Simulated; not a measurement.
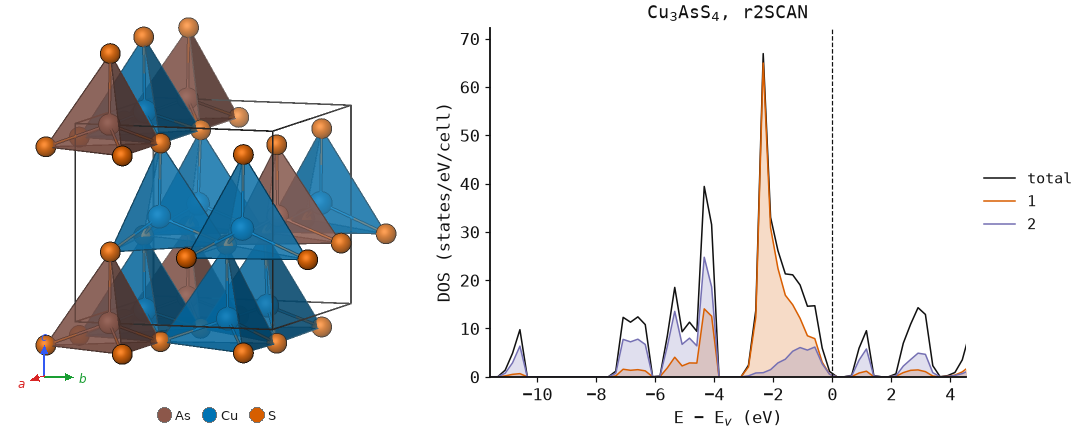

Density of states, beside the structure. Energies are counted from the top of the valence band. The partial curves are projected on Löwdin-orthogonalised atomic shells.

Structure: Cu₃AsS₄, space group Pmn2_1 (No. 31), 16 atoms in the cell, a database entry, rescaled; a = 7.37 Å, b = 6.40 Å, c = 6.12 Å, α = 90.00°, β = 90.00°, γ = 90.00°.

Method: DFT with r2SCAN, PAW plane waves, no spin polarisation, 5×6×6 k mesh.

**Assign each number in the legend. The candidates: Cu, S.**

1 is Cu; 2 is S.

**Is there a gap at the Fermi level, and how wide?**

There is a gap; over the k points computed it is 0.53 eV.

The atoms aren't at rest in this cell (largest force 0.7 eV/Å), so the relaxed material can differ.

Cost: the run behind this (16 atoms in its input) took 3.8 min of wall time on one thread (processor not recorded). The program was a development build.
